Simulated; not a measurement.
Single-point calculation, with input and output: FeS2 (part 2 of 2)

FeS2 (Pnnm, 6 atoms in the cell); DFT LDA+U, scalar-relativistic, plane waves, PAW, Ueff = 1 eV on Fe atom 1 d; Ueff = 1 eV on Fe atom 2 d, spin-polarised; cutoff 420 eV, 4×4×6 k-mesh, Gaussian smearing of 0.05 eV, collinear spins. The structure derives from an entry of the Crystallography Open Database. It belongs to a series of runs on one base structure; here: ferromagnetic start, free, natural orbitals of the symmetric run filled by rank.

Geometry of the input (Å; fractional positions):
```
4.4446  0.0000  0.0000
0.0000  5.4246  0.0000
0.0000  0.0000  3.3864
Fe 0.0000  0.0000  0.0000
Fe 0.5000  0.5000  0.5000
S  0.2004  0.3787  0.0000
S  0.7996  0.6213  0.0000
S  0.7004  0.1213  0.5000
S  0.2996  0.8787  0.5000
```

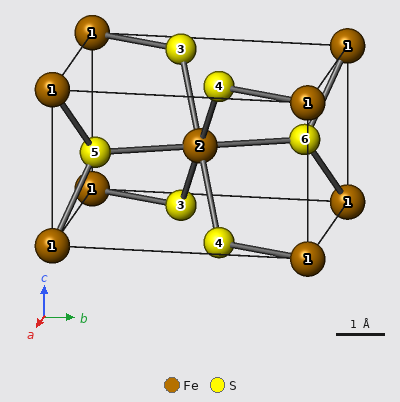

The structure (ball-and-stick view of the cell of the calculation, seen slightly off an axis; atoms are numbered from 1 in the order of the input).

```
SCF converged after 24 iterations
Magnetization: 0.0000 μB (28.0000 up, 28.0000 down)
Absolute magnetization: 0.0000 μB (∫|ρ↑−ρ↓|, with the PAW one-centre terms)
Spin contamination: 0.0000 ħ² per cell (⟨S²⟩ above its minimum at these occupations)
Per-site moments (μB) at R_I (Å): [(-6.771761425337268e-8, 0.9236200733794152), (-6.771761440397673e-8, 0.9236200733794152), (3.6905363277045384e-8, 0.9135964625884235), (3.690536327704536e-8, 0.9135964625884235), (3.690536327627094e-8, 0.9135964625884235), (3.690536327627084e-8, 0.9135964625884235)]
Free energy (F): -12320.894654 eV
Harris-Foulkes:  -12320.894654 eV  (|F-HF|=1.84e-9)
Internal energy: -12320.894654 eV  (E = F + TS)
E sigma→0 (E₀):  -12320.894654 eV
Fermi energy:    12.552240 eV
--- Per-component energies (eV) ---
  E_band       = -499.393006
  E_kinetic    = 1147.554753
  E_local      = -6184.816241  (includes V_loc(G=0)·N_el)
  E_nonlocal   = 554.223329
  E_hartree    = 2631.410973
  E_xc         = -625.604945
  E_vxc        = -662.570942  (∫ρ·V_xc dr)
  E_hubbard    = 1.653318  (on-site DFT+U / exact-exchange correction)
  E_vhub       = -3.743997  (the Hubbard potential's part of the band-sum identity)
  E_paw        = -4882.496535  (= ΣΔE_a)
  E_vpaw       = -612.867622  (= ΣTr[D̂ρ^β])
  E_aug_tail   = 0.001639  (compensation charges beyond the density's cutoff)
  E_ewald      = -4964.236805
  E_core_change = 1.415861  (= ΣΔE_core)
  E_smearing   = -0.000000  (= −TS)
  E_closure    = -0.000000  (closes the sum)
  Σ components = -12320.894654   (vs F -12320.894654, Δ=0.00e0)
--- Specified on-site occupations, and those of the state reported ---
  electrons in the specified blocks: 8.0000 specified, 14.1012 found
  site 0 (l=d) ↓: largest change of an orbital's occupation 0.9051; electrons 0.1000 specified, 3.5253 found; spectral distance 1.5999
  site 1 (l=d) ↓: largest change of an orbital's occupation 0.9051; electrons 0.1000 specified, 3.5253 found; spectral distance 1.5999
  site 1 (l=d) ↑: largest change of an orbital's occupation 0.4896; electrons 3.9000 specified, 3.5253 found; spectral distance 0.6647
  site 0 (l=d) ↑: largest change of an orbital's occupation 0.4896; electrons 3.9000 specified, 3.5253 found; spectral distance 0.6647
--- Forces (eV/Å), atoms counted from 1 ---
  atom   1  Fe    -0.00000000     0.00000000     0.00000000
  atom   2  Fe     0.00000000     0.00000000     0.00000000
  atom   3  S      0.33822271    -0.19685589     0.00000000
  atom   4  S     -0.33822271     0.19685589     0.00000000
  atom   5  S      0.33822271     0.19685589     0.00000000
  atom   6  S     -0.33822271    -0.19685589     0.00000000
  max |Σ_I F_I| component: 1.11e-16 eV/Å
--- Stress (GPa, compression-positive) ---
      -10.780972       0.000000       0.000000
        0.000000     -11.657793       0.000000
        0.000000       0.000000     -10.683848
  P = ⅓ Tr σ = -11.0409 GPa (-110.409 kbar)
--- Band table (eV; the first three rows and the last of 72) ---
  k-point 0 ↑: bands = ["-73.4517", "-73.4515", "-40.0332", "-40.0323", "-39.9223", "-39.9221", "-39.8813", "-39.8804", "-4.5480", "-2.2865", "-0.1739", "0.5277", "4.5619", "6.1768", "6.4924", "7.1824", "8.0433", "8.1451", "8.5696", "8.7178", "8.8296", "10.5837", "10.6605", "10.9480", "11.0445", "11.2810", "11.3154", "11.5720", "13.4330", "13.6070", "14.9921", "15.3083", "15.5935", "15.8798", "17.3975", "17.9060", "19.6821", "19.7918", "20.0179"]
  k-point 1 ↑: bands = ["-73.4515", "-73.4514", "-40.0330", "-40.0321", "-39.9220", "-39.9217", "-39.8842", "-39.8833", "-4.3100", "-2.2598", "-0.0592", "0.5536", "4.8311", "6.1757", "6.5374", "6.8462", "7.2582", "7.9981", "8.3907", "8.7160", "9.2184", "9.2408", "10.6788", "10.9955", "11.0991", "11.1721", "11.7767", "11.8390", "13.6982", "13.7203", "14.4478", "14.9637", "15.1637", "15.3299", "18.4041", "18.4683", "18.4924", "20.6757", "20.8862"]
  k-point 2 ↑: bands = ["-73.4513", "-73.4512", "-40.0324", "-40.0319", "-39.9212", "-39.9211", "-39.8898", "-39.8894", "-3.6691", "-2.3588", "0.2160", "0.5758", "5.1456", "5.9760", "6.1171", "6.5401", "7.2745", "7.5674", "7.6261", "8.2552", "8.7794", "9.8676", "10.6386", "10.7105", "10.9967", "11.1572", "11.7802", "11.9051", "13.5086", "13.8088", "13.9610", "14.2940", "14.4112", "14.9534", "17.5859", "18.6819", "19.8189", "20.9118", "21.1117"]
  k-point 35 ↓: bands = ["-73.4511", "-73.4511", "-40.0320", "-40.0320", "-39.9209", "-39.9209", "-39.8925", "-39.8925", "-2.3957", "-2.3957", "-0.2677", "-0.2677", "4.9428", "4.9428", "5.2139", "5.2139", "8.4787", "8.4787", "8.5666", "8.5666", "9.5660", "9.5660", "10.6673", "10.6673", "11.4256", "11.4256", "11.6401", "11.6401", "13.8532", "13.8532", "14.2700", "14.2700", "14.7378", "14.7378", "18.6182", "18.6182", "18.7772", "18.7772", "20.5231"]
Occupation matrices written to [file]
--- Löwdin populations: 6 sites ---
  site symbol       q [e]    m [muB]
     0     Fe     15.7517    -0.0000
     1     Fe     15.7517    -0.0000
     2      S      5.9559     0.0000
     3      S      5.9559     0.0000
     4      S      5.9559     0.0000
     5      S      5.9559     0.0000
  spilling = 0.012016 (of n_electrons = 56.000000)
--- Occupation matrices: 2 shells (run DFT+U table (all-electron-ortho-atomic); ε = 7.28e-4) ---
  Fe0 d_3D: site group C2h (2/m)
  Fe0 d_3D up     Tr n = 3.5253  λ = 0.431 0.480 0.844 0.845 0.925  [xz 0.83 (Eg 1.00) Bg(1.00) | xy 0.43 (Eg 1.00) Ag(1.00) | x2-y2 0.62 (T2g 1.00) Ag(1.00) | yz 0.83 (T2g 1.00) Bg(1.00) | z2 0.75 (T2g 1.00) Ag(1.00)]
  Fe0 d_3D dn     Tr n = 3.5253  λ = 0.431 0.480 0.844 0.845 0.925  [xz 0.83 (Eg 1.00) Bg(1.00) | xy 0.43 (Eg 1.00) Ag(1.00) | x2-y2 0.62 (T2g 1.00) Ag(1.00) | yz 0.83 (T2g 1.00) Bg(1.00) | z2 0.75 (T2g 1.00) Ag(1.00)]
  specified occupation → Fe0 d_3D up: matrix, ‖Δ‖_F = 0.6647, Tr Δ = +0.3747, displaced = 0.5980, d_λ = 0.6647; orbital distance = 0.0005
  specified occupation → Fe0 d_3D dn: matrix, ‖Δ‖_F = 1.5999, Tr Δ = -3.4253, displaced = 1.7127, d_λ = 1.5999; orbital distance = 0.0000
  Fe1 d_3D: site group C2h (2/m)
  Fe1 d_3D up     Tr n = 3.5253  λ = 0.431 0.480 0.844 0.845 0.925  [xz 0.83 (Eg 1.00) Bg(1.00) | xy 0.43 (Eg 1.00) Ag(1.00) | x2-y2 0.62 (T2g 1.00) Ag(1.00) | yz 0.83 (T2g 1.00) Bg(1.00) | z2 0.75 (T2g 1.00) Ag(1.00)]
  Fe1 d_3D dn     Tr n = 3.5253  λ = 0.431 0.480 0.844 0.845 0.925  [xz 0.83 (Eg 1.00) Bg(1.00) | xy 0.43 (Eg 1.00) Ag(1.00) | x2-y2 0.62 (T2g 1.00) Ag(1.00) | yz 0.83 (T2g 1.00) Bg(1.00) | z2 0.75 (T2g 1.00) Ag(1.00)]
  specified occupation → Fe1 d_3D up: matrix, ‖Δ‖_F = 0.6647, Tr Δ = +0.3747, displaced = 0.5980, d_λ = 0.6647; orbital distance = 0.0005
  specified occupation → Fe1 d_3D dn: matrix, ‖Δ‖_F = 1.5999, Tr Δ = -3.4253, displaced = 1.7127, d_λ = 1.5999; orbital distance = 0.0000
  Tr n, λ and their labels are of the run-group-symmetrised matrices; stabiliser: 16 of 16 elements of G0×{1,Θ} (closed), max defect 9.5e-7 at τ = 1.5e-4
```

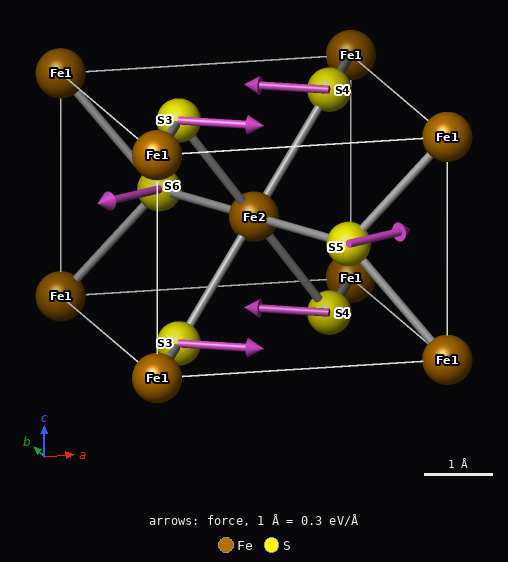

Forces on the atoms as pink arrows (ball-and-stick view of the cell of the calculation, seen slightly off an axis; atoms are numbered from 1 in the order of the input). The largest act on all 4 S atoms (0.39 eV/Å). The geometry is not a stationary point of this energy.

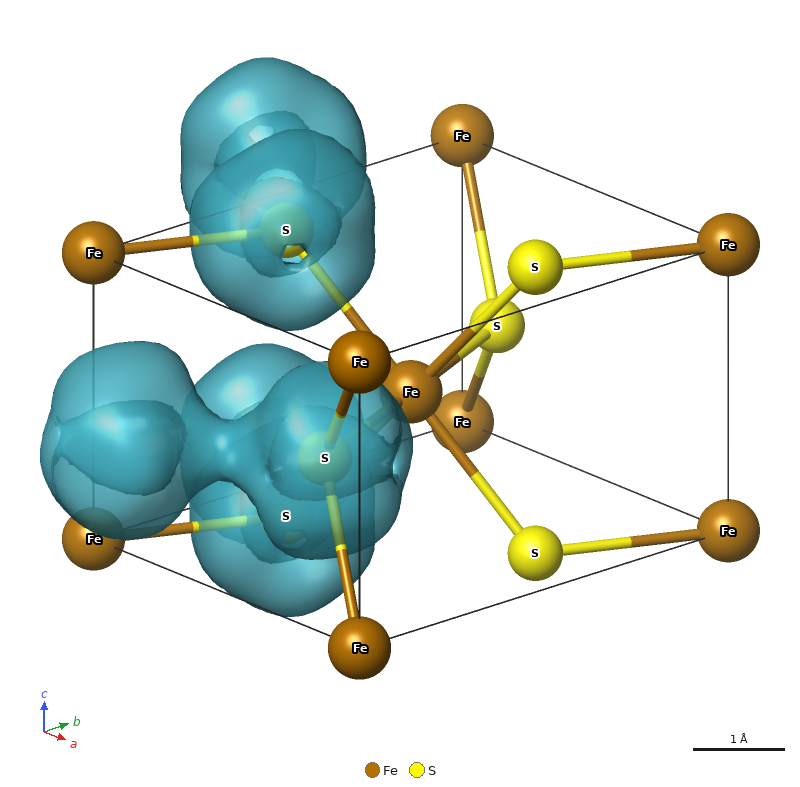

Isosurface of the ELF at 0.7 (cyan), seen at an oblique angle. Core shells and regions of very low density are left out. Sticks mark near contacts. The outline is the cell set on symmetry axes. Values along some short contacts: S–S (2.21 Å): the ELF peaks at about 0.85 between the atoms (localised, shared-pair bonding). Fe–S (2.24 Å): the ELF is about 0.50 at the midpoint. The plotted fields are those of the smooth pseudo-waves, so they aren't physical inside the PAW spheres.

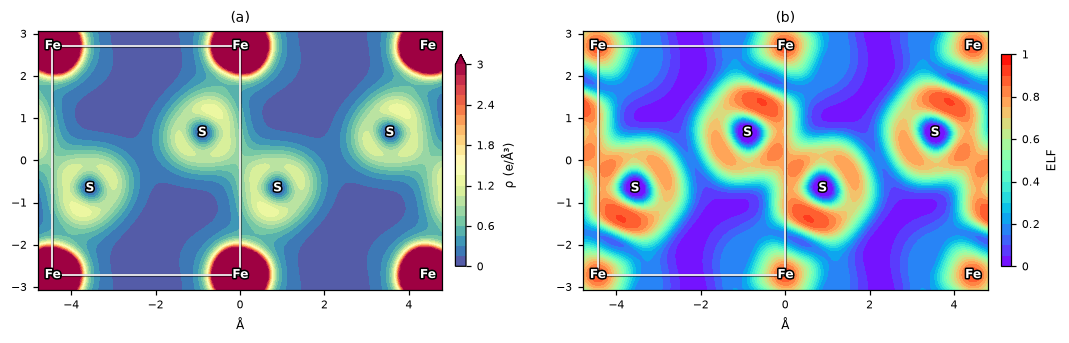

(a) valence pseudo-density; (b) ELF on the (001) plane of the conventional cell. The plane passes through Fe and S nuclei. Fe–S (2.24 Å): the density is about 0.63 e/Å³ at the midpoint; the ELF is about 0.50 at the midpoint. Away from the nuclei the density in this plane falls to 0.05 e/Å³ at its lowest. The strong features right at Fe lie inside the PAW spheres (semicore, d or f shells) and say nothing about bonding.

**Key numbers**

- outcome: converged
- space group (tolerance 0.01 Å): Pnnm (58)
- electrons treated: 56
- free energy: −12320.8947 eV
- Fermi energy: 12.552 eV
- gap on the k-point mesh: 1.04 eV
- net moment of the cell: 0.00 μB
- integrated absolute moment: 0.00 μB
- pressure: −11.04 GPa
- largest force (length of the vector): 0.391 eV/Å
- wall time: 19 s (CPU time 71 s)
- peak memory: 0.55 GiB

Warnings of the run: starting moments were lost or changed; the typed occupations were not kept. The cell is under a tension of 11.0 GPa at this level, so it is not at its volume of zero pressure.

Hardware used: 4 threads of Arm Neoverse N1. The host was shared, and the program was a development build.
